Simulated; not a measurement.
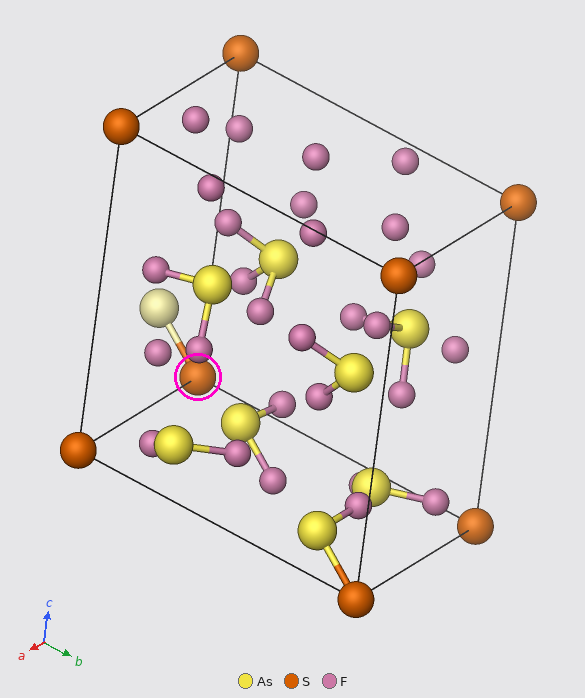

The structure above is drawn in ball-and-stick style and viewed slightly off an axis. Thin lines show the cell (the run's own, in a reduced setting), with boundary atoms drawn in all their periodic places. The neighbours of the ringed atom that lie outside the box are added in fainter colours.

Cell dimensions are a = 8.451 Å, b = 8.451 Å, c = 8.765 Å, α = 110.29°, β = 110.29°, γ = 106.30°.

The composition is As₈SF₂₃.

### What lies around F?

One As at about 1.8 to 1.9 Å.

### Look at the ringed atom: what is it and what does it bond to?

It is the only sulfur atom in the cell, bonded to one As at about 2.1 Å.

### How do the bonded atoms link up through the crystal?

The bonds build separate AsSF2 and AsF3 groups.

The initial geometry was a structure listed in the Materials Project, repeated into a supercell with a point defect put in. The atoms were relaxed in a fixed cell with DFT, PBE, plane-wave PAW, scalar-relativistic.

Run time: a run of the calculation behind this (32 atoms in its input) took 23 min (wall time) on one thread of Arm Neoverse V1, with a peak memory of 1.5 GiB. The host was shared with other jobs. The program was a development build.
